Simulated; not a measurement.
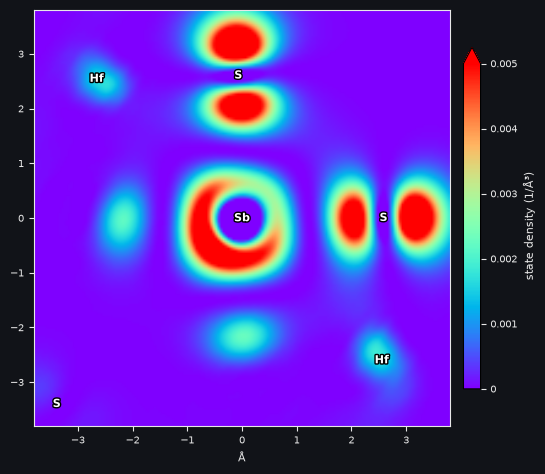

Figure. Sb on a hafnium site in HfS3 (64-site supercell, relaxed). Density of the Kohn–Sham states between −0.16 and −0.10 eV from the Fermi level (set midway between the highest filled and lowest empty level), scaled to one electron: a map on a plane through the defect site (centre) and two of its neighbours; periodic copies of the defect may show near the edges.

Host space group P2_1/m; k mesh 1×1×1 (Γ alone, too coarse to place levels well against the band edges), Gaussian smearing of 0.05 eV; spin-polarised. The host cell comes from a database of computed structures, not from a measurement. The defect started at one place with small seeded moments; other sites and spin states weren't tried.

Method: DFT PBE, scalar-relativistic, plane waves, PAW.

In a PAW calculation such maps are meaningful between the atoms, not at the nuclei.

### Is this a localised defect state, and where does it sit?

The state is partly localised: about 40 % of it stands above the even share that like atoms far from the site hold, and about 65 % lies on the nine atoms within 3.2 Å of the site, out of 64. The largest shares are on two S atoms 2.8 Å from the site (30 % together), two S atoms 3.1 Å from the site (20 % together), two S atoms 5.9 Å from the site (10 % together) and two S atoms 5.8 Å from the site (10 % together).
- Shares are sums over atomic cells sized by the Bader volumes.
- Projected on a minimal set of atomic orbitals, a measure other than the cells, its character is S 3p (90 %).
- The window holds 1 spin-orbital, filled, all of one spin.
- The perfect supercell's gap on this k mesh is 1.2 eV (semilocal functionals narrow gaps, and a coarse mesh can miss the band edges).

Run times: 4 timed runs behind this (inputs of 64 atoms) took 15 s to 4 min of wall time each, on 8 threads of Arm Neoverse N1. Launch command: `dft run input.yaml --threads 8 --pin off --max-ram 16384MiB --backend cpu --events-out ev --progress --plain --runs-dir out`. The machines were shared with other jobs. The program was a development build.
